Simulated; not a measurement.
The coordinates of a crystal:

```
S Hf
1.0
     3.59226    0.00000    0.00000
     0.00000    5.94632    0.00000
     0.00000    0.00000   26.40695
S Hf
8 4
Cartesian
  3.5923 1.4497 7.5000
  3.5923 4.4966 9.5740
  1.7961 1.4497 10.6110
  1.7961 4.4966 12.6850
  3.5923 1.4497 13.7220
  3.5923 4.4966 15.7960
  1.7961 1.4497 16.8330
  1.7961 4.4966 18.9069
  1.7961 0.0000 8.5370
  3.5923 0.0000 11.6480
  1.7961 0.0000 14.7590
  3.5923 0.0000 17.8700
```

### Work out the structure from the coordinates.

Formula: HfS2. With Z = 4, the cell contains 4 Hf, 8 S. Hf takes two kinds of site: two a cell with five S in a square pyramidal arrangement at 2.53 Å; two a cell with six S in an octahedral arrangement at 2.53 Å. Not all metal-metal contacts are counted. Coordination numbers (contacts within bonding distance): S 2 to 3 (mean 2.8). Not all metal-metal contacts are counted. The bonds build HfS2 chains along [100].

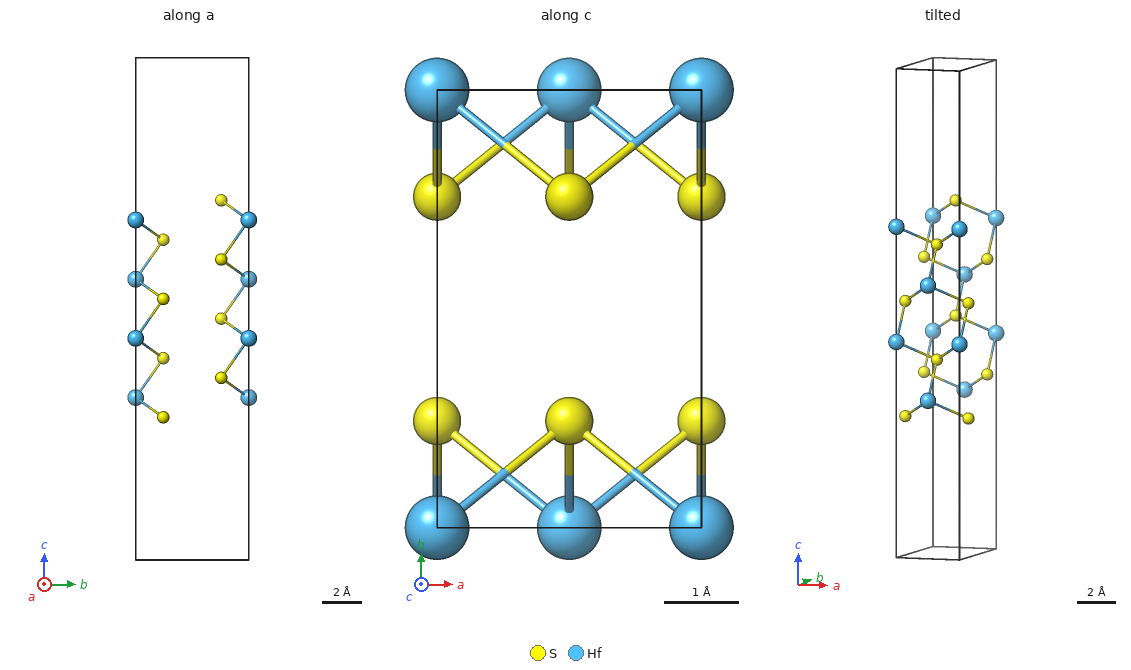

A ball-and-stick rendering, viewed along the a axis, along the c axis and slightly off an axis. The simulation cell is outlined; an atom on or near a face, edge or corner is repeated at each equivalent position. Colours: hafnium blue, sulfur yellow.

Starting structure: a structure listed in the Materials Project, from which, or from its relaxed cell, a slab was cut. Earlier steps of the study may have refined or changed the cell and positions. It was set up as input for a calculation with the program.

The PBEsol single point behind this (12 atoms in its input) lasted 0.02 s of wall time on one thread of Intel Xeon 6975P-C (Granite Rapids). Command: `dft run input.yaml --threads 1 --pin off --max-ram 2560MiB --backend cpu --events-out ev --progress --plain --runs-dir out`. The host was shared, so the time is rough. The program was a development build.
